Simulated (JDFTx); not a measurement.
Band-structure run, with input and output: PbI₂

The run: band-structure run of PbI₂ (P-3m1, 3 atoms in the cell). Method and program: Kohn-Sham DFT of a periodic cell, PBEsol, PseudoDojo-SR-PBEsol-0.4.1-standard, no spin polarisation (JDFTx 1.7.0 (patched build)).

The structure derives from an entry of the Crystallography Open Database.

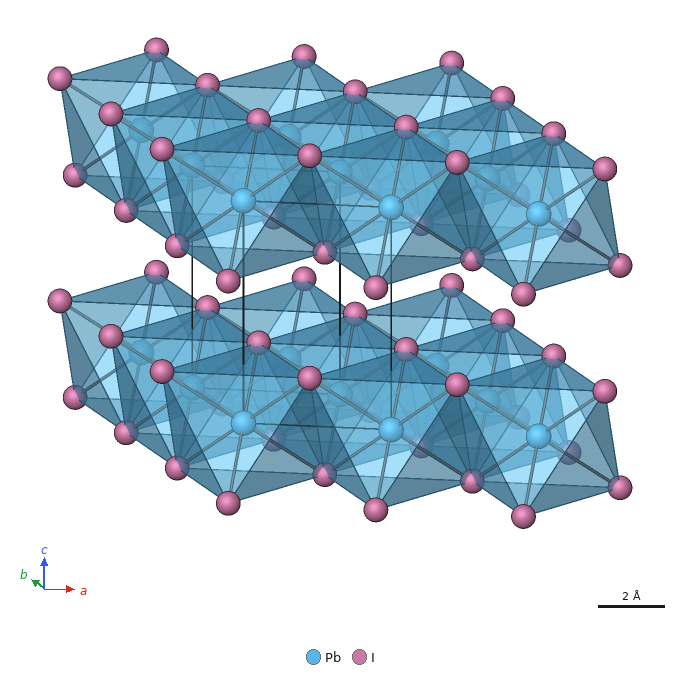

Fig. 1: The structure (polyhedral view of the cell of the calculation, repeated 2 × 2 × 1, seen slightly off an axis; polyhedra are completed across the faces of the cell). An atom can appear more than once, as a periodic image.

**The input**
```
lattice \
    8.6077024977    -4.3038512488     0.0000000000 \
    0.0000000000     7.4544890311     0.0000000000 \
    0.0000000000     0.0000000000    13.1846191715
coords-type Lattice
ion Pb     0.0000000000     0.0000000000     0.0000000000 1
ion I      0.6666666667     0.3333333333     0.7350000000 1
ion I      0.3333333333     0.6666666667     0.2650000000 1

ion-species pseudo/Pb.upf
ion-species pseudo/I.upf
elec-cutoff 35 280
elec-ex-corr gga-PBEsol
elec-smearing Fermi 0.0018374661
elec-n-bands 21
electronic-minimize nIterations 30 energyDiffThreshold 1e-06
davidson-band-ratio 1.3
forces-output-coords Cartesian
include path.kpoints
symmetries none
fix-electron-density run.$VAR

dump-name bands.$VAR
dump End Ecomponents EigStats BandEigs Kpoints Forces
```

**File path.kpoints**
```
kpoint +0.0000000000 +0.0000000000 +0.0000000000 0.020000000000
kpoint +0.0833333333 +0.0000000000 +0.0000000000 0.020000000000
kpoint +0.1666666667 +0.0000000000 +0.0000000000 0.020000000000
kpoint +0.2500000000 +0.0000000000 +0.0000000000 0.020000000000
kpoint +0.3333333333 +0.0000000000 +0.0000000000 0.020000000000
kpoint +0.4166666667 +0.0000000000 +0.0000000000 0.020000000000
kpoint +0.5000000000 +0.0000000000 +0.0000000000 0.020000000000
kpoint +0.4444444444 +0.1111111111 +0.0000000000 0.020000000000
kpoint +0.3888888889 +0.2222222222 +0.0000000000 0.020000000000
kpoint +0.3333333333 +0.3333333333 +0.0000000000 0.020000000000
kpoint +0.2857142857 +0.2857142857 +0.0000000000 0.020000000000
kpoint +0.2380952381 +0.2380952381 +0.0000000000 0.020000000000
kpoint +0.1904761905 +0.1904761905 +0.0000000000 0.020000000000
kpoint +0.1428571429 +0.1428571429 +0.0000000000 0.020000000000
kpoint +0.0952380952 +0.0952380952 +0.0000000000 0.020000000000
kpoint +0.0476190476 +0.0476190476 +0.0000000000 0.020000000000
kpoint +0.0000000000 +0.0000000000 +0.0000000000 0.020000000000
kpoint +0.0000000000 +0.0000000000 +0.1666666667 0.020000000000
kpoint +0.0000000000 +0.0000000000 +0.3333333333 0.020000000000
kpoint +0.0000000000 +0.0000000000 +0.5000000000 0.020000000000
kpoint +0.0714285714 +0.0000000000 +0.5000000000 0.020000000000
kpoint +0.1428571429 +0.0000000000 +0.5000000000 0.020000000000
kpoint +0.2142857143 +0.0000000000 +0.5000000000 0.020000000000
kpoint +0.2857142857 +0.0000000000 +0.5000000000 0.020000000000
kpoint +0.3571428571 +0.0000000000 +0.5000000000 0.020000000000
kpoint +0.4285714286 +0.0000000000 +0.5000000000 0.020000000000
kpoint +0.5000000000 +0.0000000000 +0.5000000000 0.020000000000
kpoint +0.4583333333 +0.0833333333 +0.5000000000 0.020000000000
kpoint +0.4166666667 +0.1666666667 +0.5000000000 0.020000000000
kpoint +0.3750000000 +0.2500000000 +0.5000000000 0.020000000000
kpoint +0.3333333333 +0.3333333333 +0.5000000000 0.020000000000
kpoint +0.2962962963 +0.2962962963 +0.5000000000 0.020000000000
kpoint +0.2592592593 +0.2592592593 +0.5000000000 0.020000000000
kpoint +0.2222222222 +0.2222222222 +0.5000000000 0.020000000000
kpoint +0.1851851852 +0.1851851852 +0.5000000000 0.020000000000
kpoint +0.1481481481 +0.1481481481 +0.5000000000 0.020000000000
kpoint +0.1111111111 +0.1111111111 +0.5000000000 0.020000000000
kpoint +0.0740740741 +0.0740740741 +0.5000000000 0.020000000000
kpoint +0.0370370370 +0.0370370370 +0.5000000000 0.020000000000
kpoint +0.0000000000 +0.0000000000 +0.5000000000 0.020000000000
kpoint +0.5000000000 +0.0000000000 +0.5000000000 0.020000000000
kpoint +0.5000000000 +0.0000000000 +0.3750000000 0.020000000000
kpoint +0.5000000000 +0.0000000000 +0.2500000000 0.020000000000
kpoint +0.5000000000 +0.0000000000 +0.1250000000 0.020000000000
kpoint +0.5000000000 +0.0000000000 +0.0000000000 0.020000000000
kpoint +0.3333333333 +0.3333333333 +0.0000000000 0.020000000000
kpoint +0.3333333333 +0.3333333333 +0.1250000000 0.020000000000
kpoint +0.3333333333 +0.3333333333 +0.2500000000 0.020000000000
kpoint +0.3333333333 +0.3333333333 +0.3750000000 0.020000000000
kpoint +0.3333333333 +0.3333333333 +0.5000000000 0.020000000000
```

Run as:
```bash
jdftx -c 1 -i bands.in -o bands.out
```

**Output**
```
*************** JDFTx 1.7.0 (patched build) ***************

Input parsed successfully to the following command list (including defaults):
[... the input with its defaults ...]

---------- Initializing the Grid ----------
R =
[       8.6077     -4.30385            0  ]
[            0      7.45449            0  ]
[            0            0      13.1846  ]
unit cell volume = 846.005
G =
[   0.729949   0.421436         -0  ]
[          0   0.842873          0  ]
[          0         -0   0.476554  ]
Minimum fftbox size, Smin = [  68  68  100  ]
Chosen fftbox size, S = [  70  70  100  ]

---------- Initializing tighter grid for wavefunction operations ----------
R =
[       8.6077     -4.30385            0  ]
[            0      7.45449            0  ]
[            0            0      13.1846  ]
unit cell volume = 846.005
G =
[   0.729949   0.421436         -0  ]
[          0   0.842873          0  ]
[          0         -0   0.476554  ]
Minimum fftbox size, Smin = [  48  48  72  ]
Chosen fftbox size, S = [  48  48  72  ]

---------- Exchange Correlation functional ----------
Initalized PBEsol GGA exchange.
Initalized PBEsol GGA correlation.

---------- Setting up pseudopotentials ----------
Width of ionic core gaussian charges (only for fluid interactions / plotting) set to 0

Reading pseudopotential file 'pseudo/Pb.upf':
  'Pb' pseudopotential, 'PBESOL' functional
  Generated using ONCVPSP code by D. R. Hamann
  14 valence electrons, 3 orbitals, 6 projectors, 1001 radial grid points, with lMax = 2
    5D    l: 2   occupation: 10.0   eigenvalue: -0.777665
    6S    l: 0   occupation:  2.0   eigenvalue: -0.444510
    6P    l: 1   occupation:  2.0   eigenvalue: -0.129233
  Core radius for overlap checks: 2.30 bohrs.

Reading pseudopotential file 'pseudo/I.upf':
  'I' pseudopotential, 'PBESOL' functional
  Generated using ONCVPSP code by D. R. Hamann
  7 valence electrons, 2 orbitals, 6 projectors, 1001 radial grid points, with lMax = 2
    5S    l: 0   occupation:  2.0   eigenvalue: -0.641221
    5P    l: 1   occupation:  5.0   eigenvalue: -0.260836
  Core radius for overlap checks: 2.24 bohrs.

Initialized 2 species with 3 total atoms.

Folded 50 k-points by 1x1x1 to 50 k-points.

---------- Setting up k-points, bands, fillings ----------
No reducable k-points.
Computing the number of bands and number of electrons
Calculating initial fillings.
nElectrons:  28.000000   nBands: 21   nStates: 50

----- Setting up reduced wavefunction bases (one per k-point) -----
average nbasis = 8365.200 , ideal nbasis = 8366.981

---------- Setting up ewald sum ----------
Optimum gaussian width for ewald sums = 3.141816 bohr.
Real space sum over 1089 unit cells with max indices [  5  5  4  ]
Reciprocal space sum over 2873 terms with max indices [  6  6  8  ]

---------- Allocating electronic variables ----------
Reading n from file 'run.n' ... done
Initializing wave functions:  linear combination of atomic orbitals
Note: number of bands (21) exceeds available atomic orbitals (17)

----------- Band structure minimization -------------
Minimization will be done independently for each quantum number.

---- Minimization of quantum number:     0  [ +0.0000000 +0.0000000 +0.0000000 ]  0.040000000 ----
BandDavidson: Iter:   0  Eband: +0.042593067068497
BandDavidson: Iter:   1  Eband: +0.010399319815511  dEband: -3.219375e-02
BandDavidson: Iter:   2  Eband: +0.005322443136860  dEband: -5.076877e-03
BandDavidson: Iter:   3  Eband: +0.004083908126576  dEband: -1.238535e-03
[... 713 lines of inner loops ...]
BandDavidson: Iter:   9  Eband: +0.001148319525431  dEband: -1.586774e-06
BandDavidson: Iter:  10  Eband: +0.001147642292346  dEband: -6.772331e-07
BandDavidson: Converged (dEband<1.000000e-06)
	FillingsUpdate:  mu: +0.180246997  nElectrons: 28.000000

Dumping 'bands.eigStats' ...
	eMin: -0.449716 at state 40 ( [ +0.500000 +0.000000 +0.500000 ] spin 0 )
	HOMO: +0.140767 at state 19 ( [ +0.000000 +0.000000 +0.500000 ] spin 0 )
	mu  : +0.180247
	LUMO: +0.218779 at state 19 ( [ +0.000000 +0.000000 +0.500000 ] spin 0 )
	eMax: +0.501386 at state 6 ( [ +0.500000 +0.000000 +0.000000 ] spin 0 )
	HOMO-LUMO gap: +0.078012
	Optical gap  : +0.078012 at state 19 ( [ +0.000000 +0.000000 +0.500000 ] spin 0 )
Done!
```

**Summary**

| quantity | value |
| --- | --- |
| outcome | converged |
| space group (tolerance 0.01 Å) | P-3m1 (164) |
| electrons treated | 28 |
| gap on the band path | 2.12 eV |
| hardware | 1 thread of Intel Xeon (Granite Rapids), 32 GiB of memory available, shared host |
| wall time | 55 s |
| peak memory | 0.26 GiB |

Spin–orbit coupling is left out, which matters for Pb.
